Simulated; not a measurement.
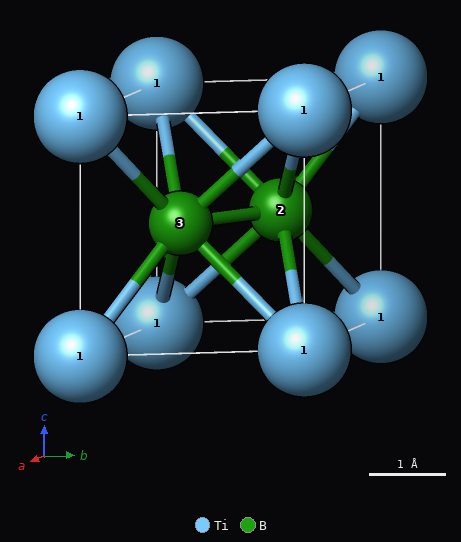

**Figure 1.** The input geometry (ball-and-stick view of the cell of the calculation, seen slightly off an axis; atoms are numbered from 1 in the order of the input). An atom can appear more than once, as a periodic image. Near neighbours in the periodic cell (some may lie outside the picture): Ti has 12 B at 2.38 Å; B has 3 B at 1.75 Å and 6 Ti at 2.38 Å.

## Band-structure calculation, with input and output: TiB2

The run: band-structure calculation of TiB2 (3 atoms in the cell). Method and program: DFT, PBEsol, PAW with the program's default frozen-core files, scalar-relativistic, no spin polarisation.

The structure derives from an entry of the Crystallography Open Database. It belongs to a series of runs on one base structure; here: PAW files in place of LAPW. Figures and captions count atoms from 1; the log counts them from 0 in places.

**Log**
```
Engine: dft, aarch64-unknown-linux-gnu
Pseudopotentials: kind: paw
Pseudopotential: Ti, paw, valence charge 12, recommended cutoff 420 eV (normal), Ti.paw
Pseudopotential: B, paw, valence charge 3, recommended cutoff 420 eV (normal), B.paw
Functional definition: PBEsol
  exchange = pbesol_x
  correlation = pbesol_c
Crystal: 3 atoms, lattice volume = 25.655 Å³
Basis set: ecut = 420 eV, 503 PW (Γ), exchange–correlation on 48×48×48 points (8 copies of the dense FFT grid, shifted against one another)
Bands: 13, of which v1, the nominal top of the filled ones, is band 9 counted from 1 (8 counted from 0)
Symmetry: 24 space group operations
Space group: P6/mmm (ITA 191), of the structure as read, at distance tolerance 2.9e-5 Å
k-points: 144 of 2156
Non-local potential: Ti, projectors of the file, l = 0: 3, l = 1: 2, l = 2: 3, l = 3: 1
Non-local potential: B, projectors of the file, l = 0: 2, l = 1: 2, l = 2: 1
PAW form: soft (Blöchl's): semilocal exchange-correlation on the pseudo side does not see the compensation charge
PAW frozen core: Ti, regenerated for the run's functional, and the local potential with it (the file was generated under x = pbe(κ = 0.804, μ = 0.2195149727645171), c = pbe(β = 0.06672455060314922))
PAW frozen core: B, regenerated for the run's functional, and the local potential with it (the file was generated under x = pbe(κ = 0.804, μ = 0.2195149727645171), c = pbe(β = 0.06672455060314922))
PAW one-centre angular grid: Ti, 590 points (default); XC on 64 Gauss nodes
PAW one-centre angular grid: B, 110 points (default); XC on 64 Gauss nodes
Initial density: superposition of atomic densities (neutral atoms: chi_scale 0, normalization atom), corrected by the library's trained network
Initial wavefunctions: pseudopotential atomic-orbital guess
Functional: x = pbesol(κ = 0.804, μ = 0.12345679012345678), c = pbesol(β = 0.046)
SCF iter   1: F=—  HF=-2782.617048 eV  |F-HF|=—  |Δ(HF+E_count)|=         —  Δρ=6.47e-3  dr2=8.65e-3  ethr=1.77e-3  ⟨swp⟩=4.4  Hψ=8828  notcnv=0
preconditioner: auto → none  [metal: Δε(μ)=0.076 eV  Ē_g=8.115 eV  σ=0.030 eV  W_gap=0.47  n_scr=8 (ndim 8)  ℏωp=23.2 eV  f_vac=0.000  D(μ)=0.37/eV (n_scr^D=0)  sad-step TF]
SCF iter   2: F=—  HF=-2782.614189 eV  |F-HF|=—  |Δ(HF+E_count)|=   2.86e-3  Δρ=3.25e-3  dr2=2.92e-3  ethr=4.81e-5  ⟨swp⟩=2.9  Hψ=4487  notcnv=0
SCF iter   3: F=—  HF=-2782.613091 eV  |F-HF|=—  |Δ(HF+E_count)|=   1.10e-3  Δρ=2.99e-4  dr2=2.26e-5  ethr=1.62e-5  ⟨swp⟩=2.0  Hψ=3172  notcnv=0
SCF iter   4: F=—  HF=-2782.613085 eV  |F-HF|=—  |Δ(HF+E_count)|=   5.83e-6  Δρ=5.03e-5  dr2=4.80e-7  ethr=1.26e-7  ⟨swp⟩=2.9  Hψ=3015  notcnv=0
iter 5 did not close the SCF: its close was put off for the readings that it lacked (scf_convergence_deferred on its scf_iter line)
SCF iter   5: F=-2782.613085 eV  HF=-2782.613085 eV  |F-HF|=2.69e-9  |Δ(HF+E_count)|=   8.83e-8  Δρ=4.84e-6  dr2=5.37e-9  ethr=2.67e-9  ⟨swp⟩=2.6  Hψ=2623  notcnv=0
SCF iter   6: F=-2782.613085 eV  HF=-2782.613085 eV  |F-HF|=1.31e-10  |Δ(HF+E_count)|=  9.45e-10  Δρ=9.36e-7  dr2=1.81e-10  ethr=2.98e-11  ⟨swp⟩=4.3  Hψ=9062  notcnv=0
SCF 1 converged in 6 iterations: F = -2782.613085 eV  dr2 = 1.81e-10
  greatest PAW one-centre occupation: 0.999 electrons in one spin orbital (limit 2), on the Ti atom at site 0 (counted from 0), in its partial waves of l = 0
```

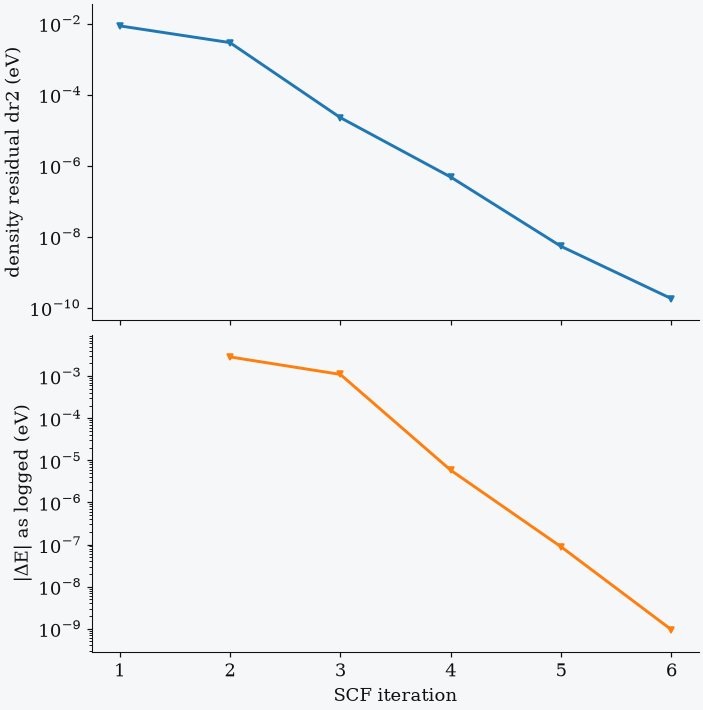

**Figure 2.** Convergence of the self-consistent field: density residual dr2 and size of the energy change against the SCF iteration. The residual falls at every step.

```
NSCF: frozen V_eff on 113 k-points
SCF converged after 6 iterations
Free energy (F): -2782.613085 eV
Harris-Foulkes:  -2782.613085 eV  (|F-HF|=1.31e-10)
Internal energy: -2782.611988 eV  (E = F + TS)
E sigma→0 (E₀):  -2782.612537 eV
Entropy (-TS):   -0.001097 eV (-0.366 meV/atom)
Fermi energy:    15.110483 eV
--- Per-component energies (eV) ---
  E_band       = -93.845474
  E_kinetic    = 375.524115
  E_local      = -788.108601  (includes V_loc(G=0)·N_el)
  E_nonlocal   = 30.075994
  E_hartree    = 333.228223
  E_xc         = -164.113872
  E_vxc        = -202.269770  (∫ρ·V_xc dr)
  E_paw        = -1173.203272  (= ΣΔE_a)
  E_vpaw       = -175.523894  (= ΣTr[D̂ρ^β])
  E_aug_tail   = 0.000090  (compensation charges beyond the density's cutoff)
  E_ewald      = -1396.183471
  E_core_change = 0.168806  (= ΣΔE_core)
  E_smearing   = -0.001097  (= −TS)
  E_closure    = -0.000000  (closes the sum)
  Σ components = -2782.613085   (vs F -2782.613085, Δ=0.00e0)
--- Forces (eV/Å), atoms counted from 1 ---
  atom   1  Ti     0.00000000    -0.00000000     0.00000000
  atom   2  B     -0.00000000    -0.00000000     0.00000000
  atom   3  B     -0.00000000     0.00000000     0.00000000
  max |Σ_I F_I| component: 5.55e-17 eV/Å
--- Stress (GPa, compression-positive) ---
       -4.199363       0.000000       0.000000
        0.000000      -4.199363       0.000000
        0.000000       0.000000      -7.061592
  P = ⅓ Tr σ = -5.1534 GPa (-51.534 kbar)
--- PAW observables at the nuclei: V_zz in 10²¹ V/m², potentials from the cell's mean, atoms counted from 1 ---
  atom   1  Ti V_zz =    +2.062815   η = 0.0000   by run symmetry: allowed
            electrostatic potential = -2532.772149 V   contact ρ = 56636.544251 e/Å³
  atom   2  B  V_zz =    +0.301831   η = 0.0000   by run symmetry: allowed
            electrostatic potential = -331.396198 V   contact ρ = 481.497746 e/Å³
  atom   3  B  V_zz =    +0.301831   η = 0.0000   by run symmetry: allowed
            electrostatic potential = -331.396198 V   contact ρ = 481.497746 e/Å³
--- Band table (eV; the first three rows and the last of 144) ---
  k-point 0: bands = ["-41.5916", "-18.0594", "-17.7394", "-17.7394", "1.5977", "12.4788", "12.4788", "12.7685", "12.9270", "16.9813", "16.9813", "18.7610", "18.7610"]
  k-point 1: bands = ["-41.5904", "-18.0760", "-17.7381", "-17.7381", "1.7086", "11.6774", "12.5663", "12.5663", "13.9037", "16.7025", "16.7025", "18.5686", "18.5686"]
  k-point 2: bands = ["-41.5872", "-18.1203", "-17.7346", "-17.7346", "2.0276", "10.4523", "12.8255", "12.8255", "14.8319", "16.1253", "16.1253", "18.0385", "18.0385"]
  k-point 143: bands = ["-41.5149", "-18.1530", "-18.0280", "-17.9664", "6.2354", "6.8574", "9.3622", "11.8923", "11.9289", "17.5922", "19.0486", "19.1971", "19.6093"]
--- Löwdin populations: 3 sites ---
  site symbol       q [e]
     0     Ti     11.1502
     1      B      3.4046
     2      B      3.4046
  spilling = 0.002254 (of n_electrons = 18.000000)
--- Bader charges: 3 sites ---
  site symbol  charge [e]  shift [e]
     0     Ti      1.4133     0.0023
     1      B     -0.7067     0.0011
     2      B     -0.7067     0.0011
  estimated error of the sums over rays = 5.4e-4 e
```

**File bader_charges.tsv**
```
# site	symbol	x_ang	y_ang	z_ang	partial_charge_e	electrons	volume_ang3	relative_density_drop	shared_charge_e	partial_wave_shift_e
# quadrature_error_electrons = 5.4e-4
0	Ti	0.0000	0.0000	0.0000	1.41331	20.58669	8.66	-	1.41331	0.00228
1	B	0.0000	1.7489	1.6142	-0.70666	5.70666	8.50	-	-0.70666	0.00114
2	B	1.5146	0.8745	1.6142	-0.70665	5.70665	8.50	-	-0.70665	0.00114
```

**File dos.tsv**
```
# E-E_F[eV]	g_bin_mean(E)[states/eV]	N(E)
# format = dft-dos/2
# fermi_ev = 15.110483
# fermi_mp_grid = 14 14 11
# fermi_mp_shift = 0 0 0
# tetrahedron_fermi_ev = 15.172771
# g_bin_mean(E): the states in a bin one row spacing wide, centred on E, divided by that spacing. States that the method places at a single energy (under output.dos.method: tetrahedron, those of a tetrahedron whose four corners have one energy) are counted whole in the row whose bin holds that energy (on the edge of two bins, in the lower row). The sum of g_bin_mean over a run of rows, times the row spacing, is the number of states from half a spacing under the first of them to half a spacing over the last (a plain sum, not the trapezoid rule).
-14.000000	0.000000e0	8.000000e0
-13.800000	0.000000e0	8.000000e0
-13.600000	1.824936e-5	8.000000e0
-13.400000	4.931782e-2	8.002430e0
-13.200000	1.105600e-1	8.019575e0
-13.000000	1.516651e-1	8.046215e0
-12.800000	1.889626e-1	8.080399e0
-12.600000	2.236682e-1	8.121569e0
-12.400000	2.609212e-1	8.169914e0
-12.200000	2.986658e-1	8.225967e0
-12.000000	3.416416e-1	8.289532e0
-11.800000	4.024053e-1	8.363727e0
-11.600000	4.958279e-1	8.451425e0
-11.400000	5.369132e-1	8.558349e0
-11.200000	5.431005e-1	8.666148e0
-11.000000	5.513925e-1	8.775890e0
-10.800000	5.599237e-1	8.886724e0
-10.600000	5.675200e-1	8.999459e0
-10.400000	5.843777e-1	9.114444e0
-10.200000	6.037895e-1	9.233105e0
-10.000000	6.484308e-1	9.357368e0
-9.800000	7.940637e-1	9.495134e0
-9.600000	7.830406e-1	9.671555e0
-9.400000	4.971332e-1	9.792235e0
-9.200000	4.236793e-1	9.890181e0
-9.000000	2.520918e-1	9.949034e0
-8.800000	2.695269e-1	1.000091e1
-8.600000	2.365331e-1	1.005251e1
-8.400000	2.642582e-1	1.009787e1
-8.200000	6.019916e-1	1.018853e1
-8.000000	6.350594e-1	1.031073e1
-7.800000	6.525543e-1	1.044150e1
-7.600000	6.494367e-1	1.056879e1
-7.400000	6.013200e-1	1.069742e1
-7.200000	5.332595e-1	1.081052e1
-7.000000	5.540894e-1	1.091703e1
-6.800000	5.794436e-1	1.103116e1
-6.600000	5.858580e-1	1.114759e1
-6.400000	6.111174e-1	1.126654e1
-6.200000	6.746026e-1	1.139397e1
-6.000000	8.442702e-1	1.154241e1
-5.800000	8.919094e-1	1.172184e1
-5.600000	8.081865e-1	1.189672e1
-5.400000	7.770121e-1	1.204738e1
-5.200000	9.915274e-1	1.222144e1
-5.000000	1.095600e0	1.243648e1
-4.800000	1.087189e0	1.265301e1
-4.600000	1.163455e0	1.288162e1
-4.400000	1.162215e0	1.310778e1
-4.200000	1.299342e0	1.335640e1
-4.000000	1.391297e0	1.362477e1
-3.800000	1.501712e0	1.391576e1
-3.600000	1.590111e0	1.422067e1
-3.400000	1.858695e0	1.455947e1
-3.200000	2.570803e0	1.501793e1
-3.000000	2.056848e0	1.550283e1
-2.800000	1.444098e0	1.583345e1
-2.600000	1.220527e0	1.609798e1
-2.400000	9.843448e-1	1.631752e1
-2.200000	9.177635e-1	1.650352e1
-2.000000	9.384426e-1	1.668834e1
-1.800000	9.878175e-1	1.688031e1
-1.600000	1.001871e0	1.708122e1
-1.400000	9.128086e-1	1.727455e1
-1.200000	8.223956e-1	1.744776e1
-1.000000	7.379622e-1	1.760344e1
-0.800000	6.084076e-1	1.774172e1
-0.600000	4.173646e-1	1.784349e1
-0.400000	2.428646e-1	1.790783e1
-0.200000	1.697644e-1	1.794648e1
0.000000	2.273139e-1	1.798363e1
0.200000	3.758194e-1	1.803525e1
0.400000	7.560220e-1	1.815577e1
0.600000	8.400402e-1	1.831626e1
0.800000	9.525895e-1	1.849554e1
1.000000	1.089009e0	1.869792e1
1.200000	1.328717e0	1.893643e1
1.400000	1.594617e0	1.923217e1
1.600000	1.756523e0	1.956545e1
1.800000	1.973380e0	1.993883e1
2.000000	2.221905e0	2.035504e1
2.200000	2.510238e0	2.083729e1
2.400000	2.452187e0	2.134186e1
2.600000	2.247718e0	2.178414e1
2.800000	3.331938e0	2.231431e1
3.000000	3.249817e0	2.306227e1
3.200000	1.919639e0	2.355361e1
3.400000	1.491247e0	2.388344e1
3.600000	1.366960e0	2.416199e1
3.800000	1.409308e0	2.444104e1
4.000000	1.286970e0	2.471361e1
4.200000	1.051227e0	2.494677e1
4.400000	1.357703e0	2.515227e1
4.600000	1.409140e0	2.549087e1
4.800000	6.147721e-1	2.567565e1
5.000000	3.650066e-1	2.576552e1
5.200000	2.618392e-1	2.582695e1
5.400000	2.022095e-1	2.587281e1
5.600000	1.568464e-1	2.590836e1
5.800000	1.228169e-1	2.593605e1
6.000000	9.565082e-2	2.595788e1
6.200000	7.274639e-2	2.597461e1
6.400000	5.386926e-2	2.598703e1
6.600000	3.944697e-2	2.599710e1
6.800000	0.000000e0	2.600000e1
7.000000	0.000000e0	2.600000e1
7.200000	0.000000e0	2.600000e1
7.400000	0.000000e0	2.600000e1
7.600000	0.000000e0	2.600000e1
7.800000	0.000000e0	2.600000e1
8.000000	0.000000e0	2.600000e1
```

**File rho_z.tsv**
```
# z_ang	rho[e/angstrom^3]
# format = dft-planar-average/11
# lattice	3.029198202	0.000000000	0.000000000
# lattice	-1.514599101	2.623362596	0.000000000
# lattice	0.000000000	0.000000000	3.228400000
# sites	3
# site	22	0.000000000	0.000000000	0.000000000
# site	5	0.000000000	1.748908397	1.614200000
# site	5	1.514599101	0.874454199	1.614200000
0.000000	1.429447e0
0.134517	1.362601e0
0.269033	1.172428e0
0.403550	9.051263e-1
0.538067	6.461905e-1
0.672583	4.735813e-1
0.807100	4.078553e-1
0.941617	4.164490e-1
1.076133	4.572247e-1
1.210650	5.026068e-1
1.345167	5.350649e-1
1.479683	5.493284e-1
1.614200	5.524128e-1
1.748717	5.493284e-1
1.883233	5.350649e-1
2.017750	5.026068e-1
2.152267	4.572247e-1
2.286783	4.164490e-1
2.421300	4.078553e-1
2.555817	4.735813e-1
2.690333	6.461905e-1
2.824850	9.051263e-1
2.959367	1.172428e0
3.093883	1.362601e0
```

**File v_z.tsv**
```
# z_ang	v_es[eV]	v_tot[eV]
# format = dft-planar-average/11
# xc	pbesol
# density_cutoff_ev	1680
# datasets	Ti=:simpson_from_first_knot:soft:shift=-797321	B=:simpson_from_first_knot:soft:shift=-132863
# lattice	3.029198202	0.000000000	0.000000000
# lattice	-1.514599101	2.623362596	0.000000000
# lattice	0.000000000	0.000000000	3.228400000
# sites	3
# site	22	0.000000000	0.000000000	0.000000000
# site	5	0.000000000	1.748908397	1.614200000
# site	5	1.514599101	0.874454199	1.614200000
0.000000	3.237297e0	-9.738174e0
0.134517	3.511022e0	-9.416500e0
0.269033	4.315242e0	-8.459169e0
0.403550	5.577866e0	-6.956139e0
0.538067	7.154859e0	-5.090931e0
0.672583	8.730011e0	-3.259067e0
0.807100	9.908372e0	-1.973690e0
0.941617	9.884244e0	-2.127627e0
1.076133	7.895475e0	-4.448988e0
1.210650	4.505323e0	-8.221220e0
1.345167	1.013943e0	-1.208456e1
1.479683	-1.485866e0	-1.488865e1
1.614200	-2.377672e0	-1.589535e1
1.748717	-1.485866e0	-1.488865e1
1.883233	1.013943e0	-1.208456e1
2.017750	4.505323e0	-8.221220e0
2.152267	7.895475e0	-4.448988e0
2.286783	9.884244e0	-2.127627e0
2.421300	9.908372e0	-1.973690e0
2.555817	8.730011e0	-3.259067e0
2.690333	7.154859e0	-5.090931e0
2.824850	5.577866e0	-6.956139e0
2.959367	4.315242e0	-8.459169e0
3.093883	3.511022e0	-9.416500e0
```

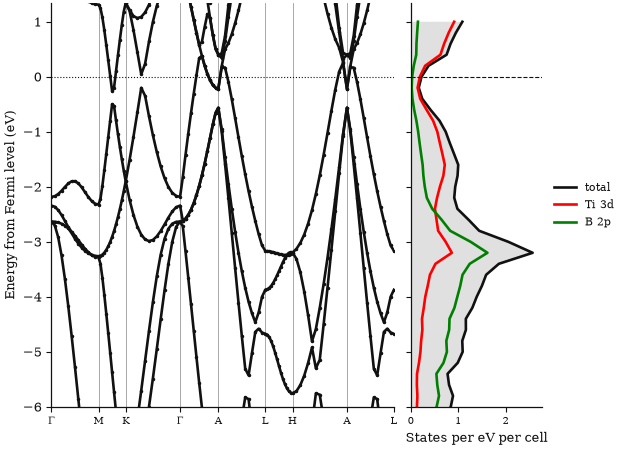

**Figure 3.** Band structure along Γ–M–K–Γ–A–L–H–A–L and density of states (projected on Löwdin-orthogonalised atomic shells), with energies from the Fermi level. Bands cross the Fermi level: a metal at this level of theory.

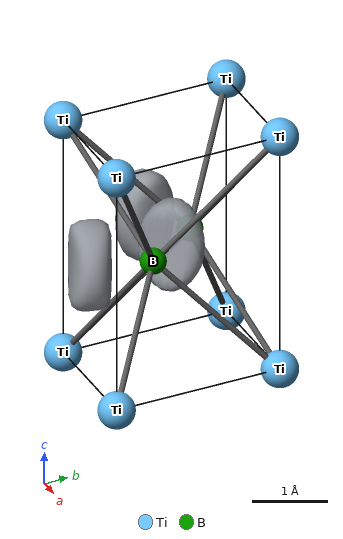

**Figure 4.** Isosurface of the ELF at 0.75 (grey), seen slightly off an axis. Core shells and regions of very low density are left out. Sticks mark near contacts. The outline is the cell set on symmetry axes. Values along some short contacts: B–B (1.75 Å): the ELF peaks at about 0.85 between the atoms (a covalent bond). Ti–B (2.38 Å): the ELF is about 0.20 at the midpoint. The plotted fields are those of the smooth pseudo-waves, so they aren't physical inside the PAW spheres.

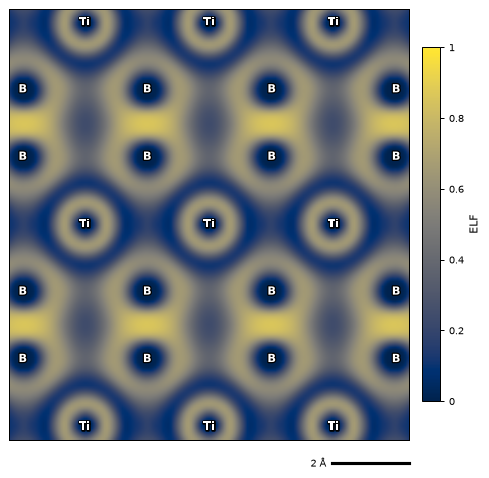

**Figure 5.** ELF on the (110) plane of the conventional cell. Atoms in the plane: Ti and B. B–B (1.75 Å): the ELF peaks at about 0.85 between the atoms, which marks a covalent bond. Ti–B (2.38 Å): the ELF is about 0.20 at the midpoint. The strong features right at Ti lie inside the PAW spheres (semicore, d or f shells) and say nothing about bonding.

This output came from the following input.

**Input file**
```yaml
crystal:
  lattice:
    - [3.0291982016, 0.0, 0.0]
    - [-1.5145991008, 2.6233625957, 0.0]
    - [0.0, 0.0, 3.2284]
  atoms:
    - { symbol: Ti, position: [0.0, 0.0, 0.0] }
    - { symbol: B, position: [0.3333333333, 0.6666666667, 0.5] }
    - { symbol: B, position: [0.6666666667, 0.3333333333, 0.5] }
kpoints:
  mp_grid: { grid: [14, 14, 11] }
  band_path:
    path:
      - [0.0, 0.0, 0.0]
      - [0.5, 0.0, 0.0]
      - [0.3333333333, 0.3333333333, 0.0]
      - [0.0, 0.0, 0.0]
      - [0.0, 0.0, 0.5]
      - [0.5, 0.0, 0.5]
      - [0.3333333333, 0.3333333333, 0.5]
      - [0.0, 0.0, 0.5]
      - [0.5, 0.0, 0.5]
    npoints: 14
scf:
  occupations: { method: fermi_dirac, width: 0.03 }
hamiltonian:
  xc: pbesol
  pseudopotentials: { kind: paw }
output:
  forces: true
  stress: true
  eigenvalues: true
  efg: { contact_densities: true }
  populations: true
  bader: true
  dos: { projected: true, de: 0.2, e_range: [-14, 8] }
  write_density: true
  write_potential: true
  elf: true
  volumetric_format: npy
```

Command:
```bash
dft run input.yaml --threads 1 --pin off --max-ram 4096MiB --backend cpu --events-out ev --progress --plain --runs-dir out
```

**Results in brief**

- outcome: converged
- space group (tolerance 0.01 Å): P6/mmm (191)
- electrons treated: 18
- free energy: −2782.6131 eV
- Fermi energy: 15.110 eV
- pressure: −5.15 GPa
- field gradient V_zz (10²¹ V/m²): Ti 2.06, B 0.30, B 0.30
- electronic character: metal
- largest force (length of the vector): under 0.001 eV/Å
- hardware: 1 thread of Arm Neoverse V1, 24 GiB of memory available, shared host
- wall time: 23 s
- peak memory: 0.37 GiB

**Notes**

The cell is under a tension of 5.2 GPa at this level, so it is not at its volume of zero pressure.
